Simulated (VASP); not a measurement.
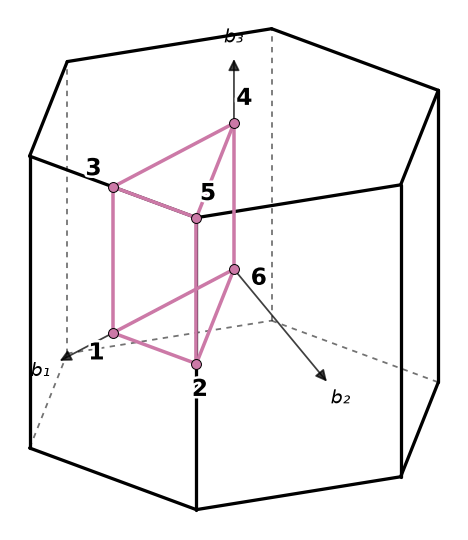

Crystal: GdSi₂, a cell listed in the Materials Project, as set up for an electronic-structure calculation. The first Brillouin zone of a primitive hexagonal lattice (hP; extended symbol hP2) is drawn with its special points numbered. All values are computed from the atomic coordinates in the standard setting (tolerance 0.002 Å).

a = 4.059 Å, b = 4.059 Å, c = 4.071 Å, α = 90.00°, β = 90.00°, γ = 120.00°.

Labels and path follow the convention of Hinuma et al. (2017), as computed by seekpath; the arrows show the directions of the reciprocal primitive vectors b₁, b₂, b₃, in which coordinates are given.

> Give the label and coordinates of each numbered point.

| no. | label | coordinates |
| --- | --- | --- |
| 1 | M | (1/2, 0, 0) |
| 2 | K | (1/3, 1/3, 0) |
| 3 | L | (1/2, 0, 1/2) |
| 4 | A | (0, 0, 1/2) |
| 5 | H | (1/3, 1/3, 1/2) |
| 6 | Γ | (0, 0, 0) |

Time and hardware: the PBE single point behind this (3 atoms in its input) took 2.4 min of wall time on one MPI rank of AMD EPYC 9R45 (Zen 5). The command was `mpirun -np 1 vasp_std > vasp.out`. The host was shared with other jobs.
